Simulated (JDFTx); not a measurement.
# Single-point calculation at one volume of an equation of state of CoO

The run: single-point calculation at one volume of an equation of state of CoO (2 atoms in the cell). Method and program: Kohn-Sham DFT of a periodic cell, PBEsol, PseudoDojo-SR-PBEsol-0.4.1-standard, spin-polarised (JDFTx 1.7.0 (patched build)).

The structure derives from an entry of the Crystallography Open Database. It belongs to a series of runs on one base structure; here: volume scaled by 1.02.

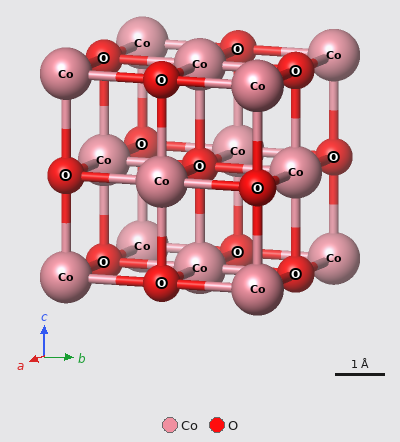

Fig. 1: The input geometry (ball-and-stick view of the cell 4 times as large as that of the calculation, set on its symmetry axes, seen slightly off an axis). An atom can appear more than once, as a periodic image. Near neighbours in the periodic cell (some may lie outside the picture): Co has 6 O at 2.15 Å; O has 6 Co at 2.15 Å.

Results in brief

- outcome: converged
- space group (tolerance 0.01 Å): Fm-3m (225)
- electrons treated: 23
- free energy: −4309.1947 eV
- Fermi energy: 13.626 eV
- gap on the k-point mesh: none (metallic)
- net moment of the cell: 2.99 μB
- integrated absolute moment: 3.01 μB
- pressure: −14.11 GPa
- largest force (length of the vector): under 0.001 eV/Å
- hardware: 1 thread of Intel Xeon @ 2.90GHz (Ice Lake), 32 GiB of memory available, shared host
- wall time: 3.2 min
- peak memory: 0.23 GiB

Remarks

The cell is under a tension of 14.1 GPa at this level, so it is not at its volume of zero pressure.

Input
```
lattice Face-Centered Cubic 8.1092543715
coords-type Lattice
ion Co     0.0000000000     0.0000000000     0.0000000000 1
ion O      0.5000000000     0.5000000000     0.5000000000 1

ion-species pseudo/Co.upf
ion-species pseudo/O.upf
elec-cutoff 48 384
elec-ex-corr gga-PBEsol
kpoint-folding 11 11 11
elec-smearing Fermi 0.0018374661
elec-n-bands 19
spintype z-spin
initial-magnetic-moments Co 2
elec-initial-magnetization 2 no
electronic-SCF nIterations 100 energyDiffThreshold 1e-09
electronic-minimize nIterations 30 energyDiffThreshold 1e-7
forces-output-coords Cartesian

dump-name run.$VAR
dump End Ecomponents EigStats BandEigs Kpoints Forces Stress ElecDensity Dtot
```

Command:
```bash
jdftx -c 1 -i CoO.in -o CoO.out
```

The program's output
```
*************** JDFTx 1.7.0 (patched build) ***************

Input parsed successfully to the following command list (including defaults):
[... the input with its defaults ...]

---------- Setting up symmetries ----------

Found 48 point-group symmetries of the bravais lattice
Found 48 space-group symmetries with basis
Applied RMS atom displacement 0 bohrs to make symmetries exact.

---------- Initializing the Grid ----------
R =
[            0      4.05463      4.05463  ]
[      4.05463            0      4.05463  ]
[      4.05463      4.05463            0  ]
unit cell volume = 133.316
G =
[  -0.774817   0.774817   0.774817  ]
[   0.774817  -0.774817   0.774817  ]
[   0.774817   0.774817  -0.774817  ]
Minimum fftbox size, Smin = [  52  52  52  ]
Chosen fftbox size, S = [  54  54  54  ]

---------- Initializing tighter grid for wavefunction operations ----------
R =
[            0      4.05463      4.05463  ]
[      4.05463            0      4.05463  ]
[      4.05463      4.05463            0  ]
unit cell volume = 133.316
G =
[  -0.774817   0.774817   0.774817  ]
[   0.774817  -0.774817   0.774817  ]
[   0.774817   0.774817  -0.774817  ]
Minimum fftbox size, Smin = [  36  36  36  ]
Chosen fftbox size, S = [  36  36  36  ]

---------- Exchange Correlation functional ----------
Initalized PBEsol GGA exchange.
Initalized PBEsol GGA correlation.

---------- Setting up pseudopotentials ----------
Width of ionic core gaussian charges (only for fluid interactions / plotting) set to 0

Reading pseudopotential file 'pseudo/Co.upf':
  'Co' pseudopotential, 'PBESOL' functional
  Generated using ONCVPSP code by D. R. Hamann
  17 valence electrons, 4 orbitals, 6 projectors, 1001 radial grid points, with lMax = 2
    3S    l: 0   occupation:  2.0   eigenvalue: -3.753490
    3P    l: 1   occupation:  6.0   eigenvalue: -2.407467
    3D    l: 2   occupation:  7.0   eigenvalue: -0.302441
    4S    l: 0   occupation:  2.0   eigenvalue: -0.201732
  Core radius for overlap checks: 1.60 bohrs.

Reading pseudopotential file 'pseudo/O.upf':
  'O' pseudopotential, 'PBESOL' functional
  Generated using ONCVPSP code by D. R. Hamann
  6 valence electrons, 2 orbitals, 5 projectors, 936 radial grid points, with lMax = 2
    2S    l: 0   occupation:  2.0   eigenvalue: -0.874950
    2P    l: 1   occupation:  4.0   eigenvalue: -0.329796
  Core radius for overlap checks: 1.39 bohrs.

Initialized 2 species with 2 total atoms.

Folded 1 k-points by 11x11x11 to 1331 k-points.

---------- Setting up k-points, bands, fillings ----------
Reduced to 56 k-points under symmetry.
Computing the number of bands and number of electrons
Calculating initial fillings.
nElectrons:  23.000000   nBands: 19   nStates: 112

----- Setting up reduced wavefunction bases (one per k-point) -----
average nbasis = 2117.905 , ideal nbasis = 2117.574

---------- Setting up ewald sum ----------
Optimum gaussian width for ewald sums = 1.841542 bohr.
Real space sum over 1331 unit cells with max indices [  5  5  5  ]
Reciprocal space sum over 2197 terms with max indices [  6  6  6  ]

---------- Allocating electronic variables ----------
Initializing wave functions:  linear combination of atomic orbitals
Note: number of bands (19) exceeds available atomic orbitals (14)
Co (M=2) pseudo-atom majority spin occupations:   s ( 1 0.5 )  p ( 3 )  d ( 5 )
Co (M=2) pseudo-atom minority spin occupations:   s ( 1 0 )  p ( 3 )  d ( 3.5 )
O pseudo-atom occupations:   s ( 2 )  p ( 4 )
	FillingsUpdate:  mu: +1.113694556  nElectrons: 23.000000  magneticMoment: [ Abs: 0.09417  Tot: +0.08957 ]
LCAOMinimize: Iter:   0  F: -149.3480471194065160  |grad|_K:  2.006e-02  alpha:  1.000e+00
	FillingsUpdate:  mu: +1.084071206  nElectrons: 23.000000  magneticMoment: [ Abs: 0.11425  Tot: +0.11425 ]
LCAOMinimize: Iter:   1  F: -154.9847408914102402  |grad|_K:  1.457e-02  alpha:  3.298e-01  linmin: -1.789e-01  cgtest:  5.517e-01
	FillingsUpdate:  mu: +0.597922694  nElectrons: 23.000000  magneticMoment: [ Abs: 2.93720  Tot: +2.93720 ]
[... 31 lines of inner loops ...]
LCAOMinimize: Iter:  13  F: -158.3345707929152013  |grad|_K:  1.068e-06  alpha:  9.984e-01  linmin: -2.410e-03  cgtest:  6.767e-02
	FillingsUpdate:  mu: +0.515518092  nElectrons: 23.000000  magneticMoment: [ Abs: 2.98955  Tot: +2.98097 ]
LCAOMinimize: Iter:  14  F: -158.3345708059424339  |grad|_K:  8.837e-07  alpha:  5.645e-01  linmin:  1.639e-05  cgtest: -2.973e-03
LCAOMinimize: Converged (|Delta F|<1.000000e-06 for 2 iters).

-------- Electronic minimization -----------
Will mix electronic density at each iteration.
	FillingsUpdate:  mu: +0.515518092  nElectrons: 23.000000  magneticMoment: [ Abs: 2.98955  Tot: +2.98097 ]
	FillingsUpdate:  mu: +0.513908823  nElectrons: 23.000000  magneticMoment: [ Abs: 2.98955  Tot: +2.98097 ]
SCF: Cycle:  0   F: -158.357555537725204   dF: -2.298e-02   |Residual|: 7.003e-02   |deigs|: 7.092e-02
	FillingsUpdate:  mu: +0.500209702  nElectrons: 23.000000  magneticMoment: [ Abs: 3.00324  Tot: +2.98722 ]
SCF: Cycle:  1   F: -158.359936868632957   dF: -2.381e-03   |Residual|: 1.378e-02   |deigs|: 1.467e-02
	FillingsUpdate:  mu: +0.500169091  nElectrons: 23.000000  magneticMoment: [ Abs: 3.00857  Tot: +2.99101 ]
SCF: Cycle:  2   F: -158.359975294901488   dF: -3.843e-05   |Residual|: 6.361e-03   |deigs|: 1.500e-03
	FillingsUpdate:  mu: +0.500241274  nElectrons: 23.000000  magneticMoment: [ Abs: 3.01249  Tot: +2.99367 ]
SCF: Cycle:  3   F: -158.359981984383666   dF: -6.689e-06   |Residual|: 3.144e-03   |deigs|: 4.550e-04
	FillingsUpdate:  mu: +0.500844585  nElectrons: 23.000000  magneticMoment: [ Abs: 3.01325  Tot: +2.99301 ]
SCF: Cycle:  4   F: -158.359983331592389   dF: -1.347e-06   |Residual|: 1.078e-03   |deigs|: 5.692e-04
	FillingsUpdate:  mu: +0.500726140  nElectrons: 23.000000  magneticMoment: [ Abs: 3.01318  Tot: +2.99331 ]
SCF: Cycle:  5   F: -158.359983785830309   dF: -4.542e-07   |Residual|: 3.637e-04   |deigs|: 2.313e-04
	FillingsUpdate:  mu: +0.500714924  nElectrons: 23.000000  magneticMoment: [ Abs: 3.01271  Tot: +2.99307 ]
SCF: Cycle:  6   F: -158.359983827929227   dF: -4.210e-08   |Residual|: 1.531e-04   |deigs|: 1.533e-04
	FillingsUpdate:  mu: +0.500742253  nElectrons: 23.000000  magneticMoment: [ Abs: 3.01267  Tot: +2.99304 ]
SCF: Cycle:  7   F: -158.359983833672374   dF: -5.743e-09   |Residual|: 5.200e-05   |deigs|: 2.116e-04
	FillingsUpdate:  mu: +0.500738712  nElectrons: 23.000000  magneticMoment: [ Abs: 3.01274  Tot: +2.99308 ]
SCF: Cycle:  8   F: -158.359983836234420   dF: -2.562e-09   |Residual|: 9.704e-06   |deigs|: 1.596e-04
	FillingsUpdate:  mu: +0.500737575  nElectrons: 23.000000  magneticMoment: [ Abs: 3.01274  Tot: +2.99308 ]
SCF: Cycle:  9   F: -158.359983836545382   dF: -3.110e-10   |Residual|: 6.346e-06   |deigs|: 1.179e-04
	FillingsUpdate:  mu: +0.500737960  nElectrons: 23.000000  magneticMoment: [ Abs: 3.01274  Tot: +2.99308 ]
SCF: Cycle: 10   F: -158.359983836681977   dF: -1.366e-10   |Residual|: 4.820e-06   |deigs|: 3.003e-04
SCF: Converged (|Delta E|<1.000000e-09 for 2 iters).

Setting wave functions to eigenvectors of Hamiltonian

# Stress tensor in Cartesian coordinates [Eh/a0^3]:
[  0.000479734            0            0  ]
[            0  0.000479734            0  ]
[            0            0  0.000479734  ]

# Ionic positions in lattice coordinates:
ion Co   0.000000000000000   0.000000000000000   0.000000000000000 1
ion O   0.500000000000000   0.500000000000000   0.500000000000000 1

# Forces in Cartesian coordinates:
force Co  -0.000000000000000   0.000000000000000  -0.000000000000000 1
force O   0.000000000000000  -0.000000000000000  -0.000000000000000 1

# Energy components:
   Eewald =     -105.5821906767435507
       EH =       45.9273623895131351
     Eloc =     -134.9484359795584965
      Enl =      -21.8185839380637567
      Exc =      -31.9196633356260833
 Exc_core =       10.9079093029507899
       KE =       79.0747659745673275
-------------------------------------
     Etot =     -158.3588362629606650
       TS =        0.0011475737213102
-------------------------------------
        F =     -158.3599838366819768

IonicMinimize: Iter:   0  F: -158.359983836681977  |grad|_K:  5.969e-42
IonicMinimize: Converged (|grad|_K<1.000000e-04).

#--- Lowdin population analysis ---
# oxidation-state Co +1.106
# magnetic-moments Co +2.583
# oxidation-state O -0.977
# magnetic-moments O +0.417

Dumping 'run.eigStats' ...
	eMin: -3.044949 at state 0 ( [ +0.000000 +0.000000 +0.000000 ] spin 1 )
	HOMO: +0.500727 at state 83 ( [ +0.000000 +0.272727 -0.454545 ] spin -1 )
	mu  : +0.500738
	LUMO: +0.500945 at state 101 ( [ +0.090909 +0.272727 -0.181818 ] spin -1 )
	eMax: +1.519079 at state 86 ( [ +0.000000 +0.363636 +0.363636 ] spin -1 )
	HOMO-LUMO gap: +0.000217
	Optical gap  : +0.002749 at state 96 ( [ +0.090909 +0.272727 +0.363636 ] spin -1 )
Done!
```
